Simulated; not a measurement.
Run report: Al, geometry relaxation (part 2 of 2)

Continued. System: Al (I4/mmm, 2 atoms in the cell). Method: DFT PBE, scalar-relativistic, plane waves, PAW, no spin polarisation; cutoff 420 eV, 18×18×14 k-mesh, Gaussian smearing of 0.1 eV. The structure derives from a Materials Project entry. It belongs to a series of runs on one base structure; here: biaxial strain in the a-b plane, c and atoms relaxed: -4.5 %.

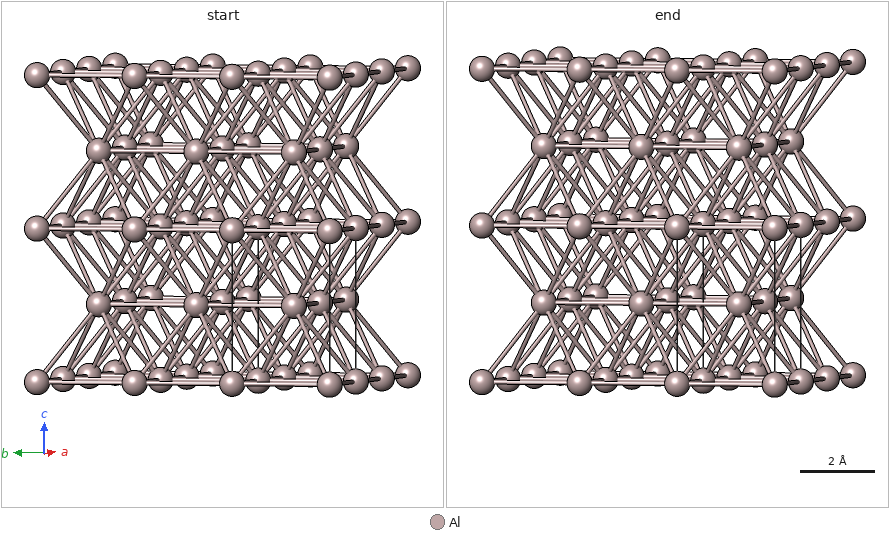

Before (left) and after (right) the relaxation, at one scale (ball-and-stick view of the cell of the calculation, repeated 3 × 3 × 2, seen at an oblique angle). No atom moves by more than 0.005 Å relative to the cell. The volume changes by +2.1 %, with a = b stay at 2.729 Å, c 4.151 → 4.236 Å (+2.1 %). Distances before and after: Al1–Al2 2.834 → 2.865 Å. The space group stays I4/mmm (No. 139). The energy falls by 6.9 meV per cell of the calculation in 4 geometry steps. All forces vanish by symmetry, so only the cell relaxes. The pressure goes from 6.27 to 4.51 GPa. The energy change given includes the shifts at the re-selections in mid-walk, which come without any move. A last SCF at the same geometry on a re-selected plane-wave basis shifts the energy by next to nothing (0.0 meV per cell of the calculation). (Atoms are counted from 1 in the order of the input.)

```
basis re-selected at this cell: Δ(F+E_penalty+E_count) = -2.095e-6 eV, ΔP = +0.000 GPa vs the last step (what re-selecting the basis moved, of the pressure what is left beyond the Pulay correction that the steps carried, after the strain that the cell walked since its last selection, with what the two solves' SCF thresholds leave and, on support functions, any second-order correction that the steps lacked; it is no measure of the basis error at this ecutwfc). This SCF's stress stands 1.15e-3 GPa from its target on what of the cell is left free (relax.cell.stress_tol is 1.50e-2 GPa) and its largest allowed force component is 6.16e-32 eV/Å (relax.f_tol is 8.00e-3 eV/Å): within both
SCF converged after 4 iterations
Free energy (F): -1074.954817 eV
Harris-Foulkes:  -1074.954817 eV  (|F-HF|=0.00e0)
Internal energy: -1074.951664 eV  (E = F + TS)
E sigma→0 (E₀):  -1074.953241 eV
Entropy (-TS):   -0.003153 eV (-1.576 meV/atom)
Fermi energy:    8.413533 eV
--- Per-component energies (eV) ---
  E_band       = 23.232071
  E_kinetic    = 46.928440
  E_local      = 21.115312  (includes V_loc(G=0)·N_el)
  E_nonlocal   = 20.924836
  E_hartree    = 0.219564
  E_xc         = -80.067464
  E_vxc        = -58.695462  (∫ρ·V_xc dr)
  E_paw        = -934.859168  (= ΣΔE_a)
  E_vpaw       = -7.480179  (= ΣTr[D̂ρ^β])
  E_aug_tail   = -0.000004  (compensation charges beyond the density's cutoff)
  E_ewald      = -149.213179
  E_smearing   = -0.003153  (= −TS)
  E_closure    = 0.000000  (closes the sum)
  Σ components = -1074.954817   (vs F -1074.954817, Δ=0.00e0)
--- Forces (eV/Å), atoms counted from 1 ---
  atom   1  Al     0.00000000     0.00000000     0.00000000
  atom   2  Al    -0.00000000     0.00000000     0.00000000
  max |Σ_I F_I| component: 1.90e-30 eV/Å
--- Stress (GPa, compression-positive) ---
        6.765171      -0.000000       0.000000
       -0.000000       6.765171       0.000000
        0.000000       0.000000       0.001154
  P = ⅓ Tr σ = 4.5105 GPa (45.105 kbar)
--- Band table (eV; the first three rows and the last of 440) ---
  k-point 0: bands = ["-3.0208", "4.5533", "5.5415", "14.4021", "15.4509", "15.4509", "19.0800"]
  k-point 1: bands = ["-2.9787", "3.8563", "6.3119", "14.4429", "15.4858", "15.4858", "19.1179"]
  k-point 2: bands = ["-2.8525", "2.8936", "7.4946", "14.5650", "15.5905", "15.5905", "19.2311"]
  k-point 439: bands = ["7.7467", "7.7467", "7.7467", "7.7467", "8.8794", "8.8794", "10.2133"]
--- Relaxed structure (5 steps of the walk, 5 accepted, 2 SCFs on fresh bases) ---
  F+E_penalty+E_count = -1074.95481687 eV   max|allowed force component| = 6.163e-32 eV/Å   (the final SCF, on the basis selected at the relaxed cell)
  cell:  # Å, volume = 31.5520 Å³
    - [1.92987399, 1.92987399, 0.0]
    - [-1.92987399, 1.92987399, 0.0]
    - [0.0, 0.0, 4.235837702104972]
  atoms:
    - { symbol: Al, position: [0.0, 0.0, 0.0] }
    - { symbol: Al, position: [0.49999999999999994, 0.49999999999999994, 0.4999999999999999] }
```

Trajectory as extended XYZ (Å, eV, eV/Å), 7 frames, from step=1 to step=7:
```
2
Lattice="1.9299 1.9299 0.0000 -1.9299 1.9299 0.0000 0.0000 0.0000 4.1507" Properties=species:S:1:pos:R:3:forces:R:3 step=1 energy=-1074.94794 pressure_GPa=6.27
Al    0.0000    0.0000    0.0000    0.0000   0.0000   0.0000
Al    0.0000    1.9299    2.0754    0.0000   0.0000   0.0000
2
Lattice="1.9299 1.9299 0.0000 -1.9299 1.9299 0.0000 0.0000 0.0000 4.2412" Properties=species:S:1:pos:R:3:forces:R:3 step=2 energy=-1074.95441 pressure_GPa=4.39
Al    0.0000    0.0000    0.0000    0.0000   0.0000   0.0000
Al    0.0000    1.9299    2.1206    0.0000   0.0000   0.0000
2
Lattice="1.9299 1.9299 0.0000 -1.9299 1.9299 0.0000 0.0000 0.0000 4.2359" Properties=species:S:1:pos:R:3:forces:R:3 step=3 energy=-1074.95446 pressure_GPa=4.49
Al    0.0000    0.0000    0.0000    0.0000   0.0000   0.0000
Al    0.0000    1.9299    2.1179    0.0000   0.0000   0.0000
2
Lattice="1.9299 1.9299 0.0000 -1.9299 1.9299 0.0000 0.0000 0.0000 4.2350" Properties=species:S:1:pos:R:3:forces:R:3 step=4 energy=-1074.95446 pressure_GPa=4.51
Al    0.0000    0.0000    0.0000    0.0000   0.0000   0.0000
Al    0.0000    1.9299    2.1175    0.0000   0.0000   0.0000
2
Lattice="1.9299 1.9299 0.0000 -1.9299 1.9299 0.0000 0.0000 0.0000 4.2350" Properties=species:S:1:pos:R:3:forces:R:3 step=5 energy=-1074.95482 pressure_GPa=4.53
Al    0.0000    0.0000    0.0000    0.0000   0.0000   0.0000
Al    0.0000    1.9299    2.1175    0.0000   0.0000   0.0000
2
Lattice="1.9299 1.9299 0.0000 -1.9299 1.9299 0.0000 0.0000 0.0000 4.2358" Properties=species:S:1:pos:R:3:forces:R:3 step=6 energy=-1074.95482 pressure_GPa=4.51
Al    0.0000    0.0000    0.0000    0.0000   0.0000   0.0000
Al    0.0000    1.9299    2.1179    0.0000   0.0000   0.0000
2
Lattice="1.9299 1.9299 0.0000 -1.9299 1.9299 0.0000 0.0000 0.0000 4.2358" Properties=species:S:1:pos:R:3:forces:R:3 step=7 energy=-1074.95482 pressure_GPa=4.51
Al    0.0000    0.0000    0.0000    0.0000   0.0000   0.0000
Al    0.0000    1.9299    2.1179    0.0000   0.0000   0.0000
```

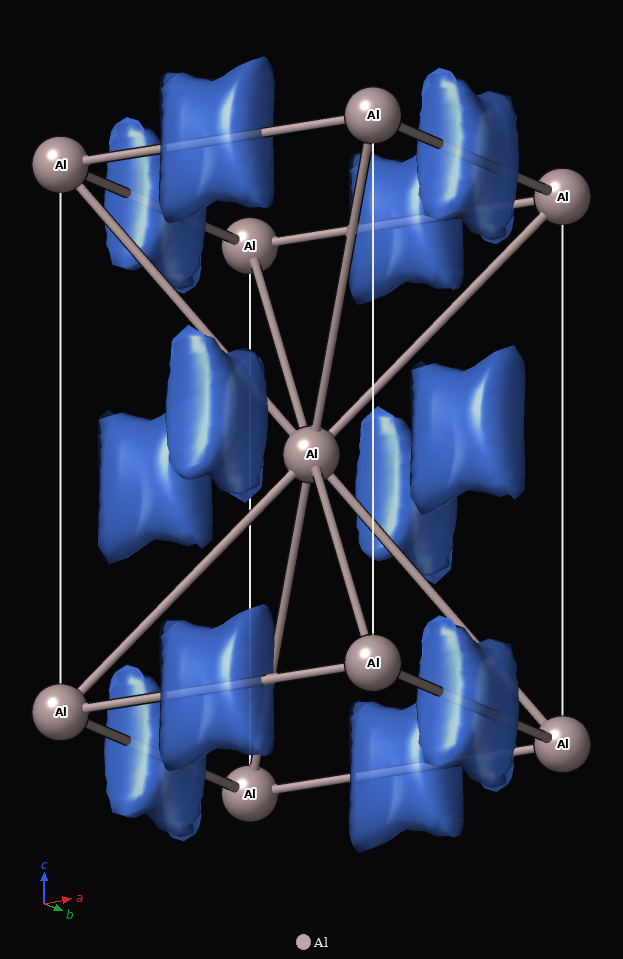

Isosurface of the electron localisation function at 0.65 (blue), seen at an oblique angle. Only the valence region is drawn (cores and ρ < 0.01 e/Å³ removed). Sticks mark near contacts. The outline is the cell set on symmetry axes. The ELF exceeds this value in four regions between bonded Al–Al atoms (shared pairs), counted in one cell of 2 atoms. Along the contacts the grid gives the following. Al–Al (2.73 Å): the ELF peaks at about 0.70 between the atoms. Al–Al (2.87 Å): the ELF peaks at about 0.60 between the atoms. The fields are those of the smooth PAW valence density.

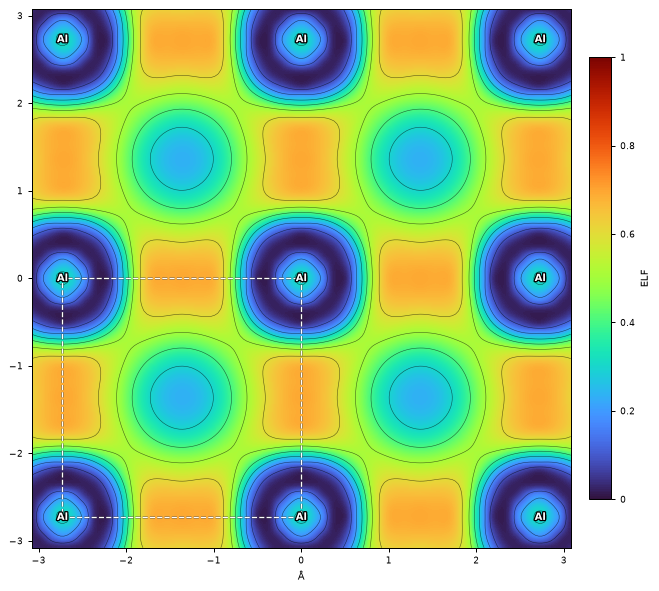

Electron localisation function on the (001) plane of the conventional cell. Atoms in the plane: Al. Al–Al (2.73 Å): the ELF peaks at about 0.70 between the atoms.

This output came from the following input.

Input:
```yaml
crystal:
  lattice:
    - [1.92987399, 1.92987399, 0.0]
    - [-1.92987399, 1.92987399, 0.0]
    - [0.0, 0.0, 4.1507446863]
  atoms:
    - { symbol: Al, position: [0.0, 0.0, 0.0] }
    - { symbol: Al, position: [0.5, 0.5, 0.5] }
basis:
  ecutwfc: 420
kpoints:
  mp_grid: { grid: [18, 18, 14] }
hamiltonian:
  xc: pbe
scf:
  occupations: { method: gaussian, width: 0.1 }
output:
  forces: true
  stress: true
  eigenvalues: true
  write_density: true
  write_potential: true
  elf: true
  volumetric_format: npy
relax:
  adjacent_minimum: "off"
  f_tol: 0.008
  max_steps: 40
  cell: { stress_tol: 0.015, fix: [a, b, gamma] }
```

Launched with:
```bash
dft run input.yaml --threads 1 --pin off --max-ram 2560MiB --backend cpu --events-out ev --progress --plain --runs-dir out
```

Key numbers:

```json
{"quantity": "outcome", "value": "converged"}
{"quantity": "space group (tolerance 0.01 Å)", "value": "I4/mmm (139)"}
{"quantity": "electrons treated", "value": "6"}
{"quantity": "free energy", "value": "−1074.9548 eV"}
{"quantity": "Fermi energy", "value": "8.414 eV"}
{"quantity": "gap on the k-point mesh", "value": "none (metallic)"}
{"quantity": "pressure", "value": "4.51 GPa"}
{"quantity": "final volume", "value": "31.55 Å³"}
{"quantity": "largest force (length of the vector) at the end", "value": "under 0.001 eV/Å"}
{"quantity": "final cell", "value": "a = 2.729 Å, b = 2.729 Å, c = 4.236 Å, α = 90.00°, β = 90.00°, γ = 90.00°"}
{"quantity": "hardware", "value": "1 thread of AMD EPYC (Zen 3), 192 GiB of memory available, shared host"}
{"quantity": "wall time", "value": "46 s"}
{"quantity": "peak memory", "value": "0.5 GiB"}
```
